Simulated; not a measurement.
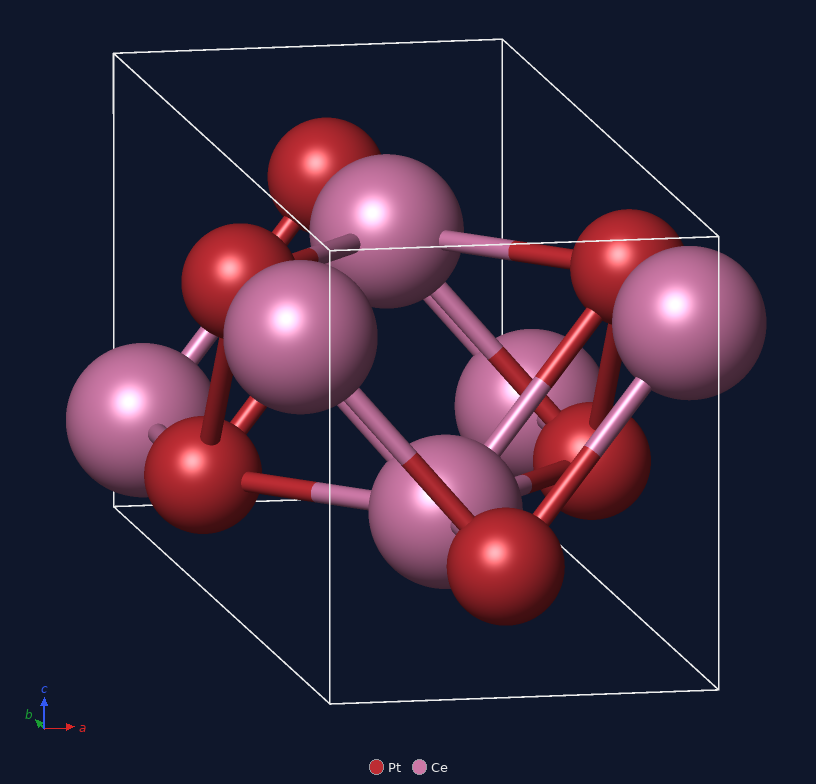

Ball-and-stick representation of a periodic structure, projected slightly off an axis. The frame is the conventional unit cell; atoms at its boundary are shown with their periodic copies.

The cell is given by a = 3.85 Å, b = 10.76 Å, c = 4.48 Å, α = 90.00°, β = 90.00°, γ = 90.00°.

**What composition does the cell have?**

CePt. The cell holds 4 Ce, 4 Pt, counting shared atoms by their share.

**Give the crystal system and centring.**

Base-centred orthorhombic.

**Identify the space group.**

Cmcm (No. 63), with Pt on 4c and Ce on 4c.

**What is the topology of the bonding, in broad terms?**

The bonds build a three-dimensional framework.

The model is a structure as deposited in the Crystallography Open Database, scaled to 97.6 % of the listed volume; its atoms and cell weren't optimised. It was run through an electronic-structure code as a DFT input.

Time and hardware: the run behind this (4 atoms in its input) took 40 s on one thread (processor not recorded). The program was a development build.
